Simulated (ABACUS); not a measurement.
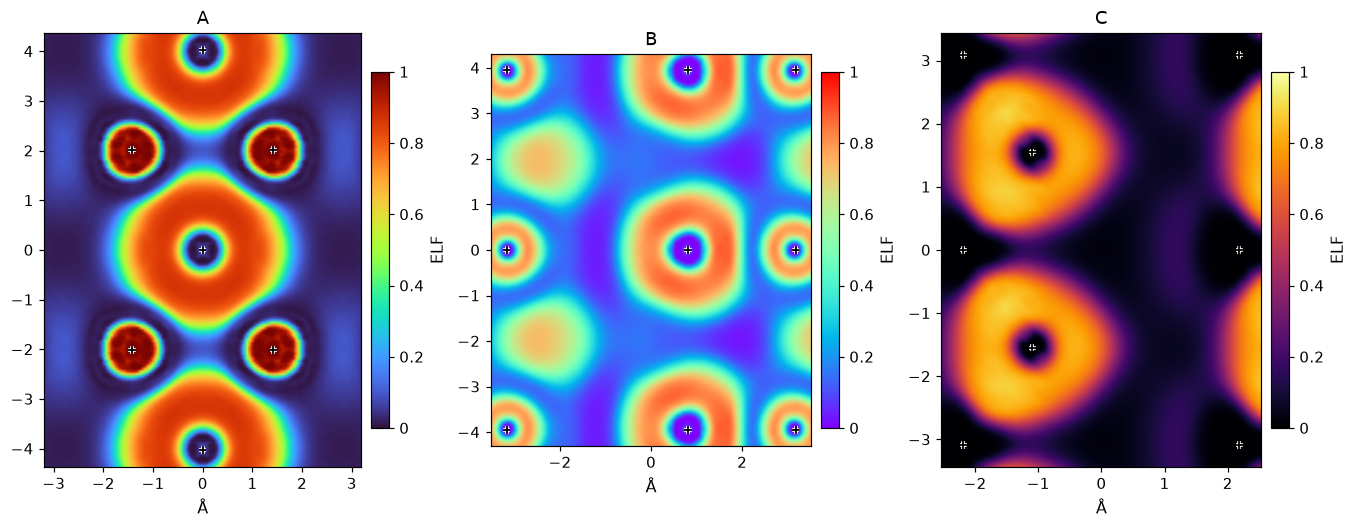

The electron localisation function of 3 systems, each on a plane through atoms (crosses mark nuclei in the plane).

Level of theory: Kohn-Sham DFT of a periodic cell, PBEsol, PseudoDojo NC SR 0.4.1 PBEsol standard in ABACUS.

System 1: AlN, the (011) plane of the conventional cell. Space group F-43m; a cell that goes back to a database of computed crystals (as listed there, or changed since), not necessarily the ambient phase.

System 2: MnS, the (11̄0) plane of the conventional cell. Space group P6₃mc; a cell that goes back to a database of computed crystals (as listed there, or changed since), not necessarily the ambient phase; spin-polarised.

```cif
data_structure
_symmetry_space_group_name_H-M 'P 1'
_symmetry_Int_Tables_number 1
_cell_length_a 3.9536
_cell_length_b 3.9536
_cell_length_c 6.3425
_cell_angle_alpha 90.000
_cell_angle_beta 90.000
_cell_angle_gamma 120.000
_cell_volume 85.86
loop_
_atom_site_label
_atom_site_type_symbol
_atom_site_fract_x
_atom_site_fract_y
_atom_site_fract_z
_atom_site_occupancy
Mn1 Mn 0.66667 0.33333 0.49884 1
Mn2 Mn 0.33333 0.66667 0.99884 1
S1 S 0.33333 0.66667 0.62615 1
S2 S 0.66667 0.33333 0.12615 1
```

System 3: Li2S, the (101) plane of the conventional cell. Space group Fm-3m.

```xyz
12
Lattice="5.6890 0.0000 0.0000 0.0000 5.6890 0.0000 0.0000 0.0000 5.6890" Properties=species:S:1:pos:R:3 pbc="T T T"
S     0.0000    0.0000    0.0000
S     2.8445    2.8445    0.0000
S     2.8445    0.0000    2.8445
S     0.0000    2.8445    2.8445
Li    4.2668    1.4223    1.4223
Li    1.4223    4.2668    1.4223
Li    1.4223    1.4223    4.2668
Li    4.2668    4.2668    4.2668
Li    1.4223    1.4223    1.4223
Li    4.2668    4.2668    1.4223
Li    4.2668    1.4223    4.2668
Li    1.4223    4.2668    4.2668
```

Match each panel to its system.

Panel A is system 3, Li2S: the plane holds S and Li. Li–S (2.46 Å): the ELF peaks at about 0.85 in the valence shell of S, 0.9 Å from its nucleus, and falls to about 0 next to Li: an ionic contact with no shared pair. Panel B is system 2, MnS: the plane holds Mn and S. Mn–S (2.36 Å): the ELF peaks at about 0.90 in the valence shell of S, 0.7 Å from its nucleus, and is about 0.50 at the midpoint. Panel C is system 1, AlN: the plane holds Al and N. Al–N (1.89 Å): the ELF peaks at about 0.90 in the valence shell of N, 0.7 Å from its nucleus, and is about 0.85 at the midpoint.

Timing: 3 timed runs behind this (PBEsol single point; inputs of 2 to 4 atoms) needed 4.1 to 57 s of wall time each, on 4 MPI ranks of Intel Xeon 6975P-C (Granite Rapids) or Intel Xeon Platinum 8488C (Sapphire Rapids). Launch command: `OMP_NUM_THREADS=1 mpirun -np 4 abacus > log`. The hosts were shared, so the times are rough.
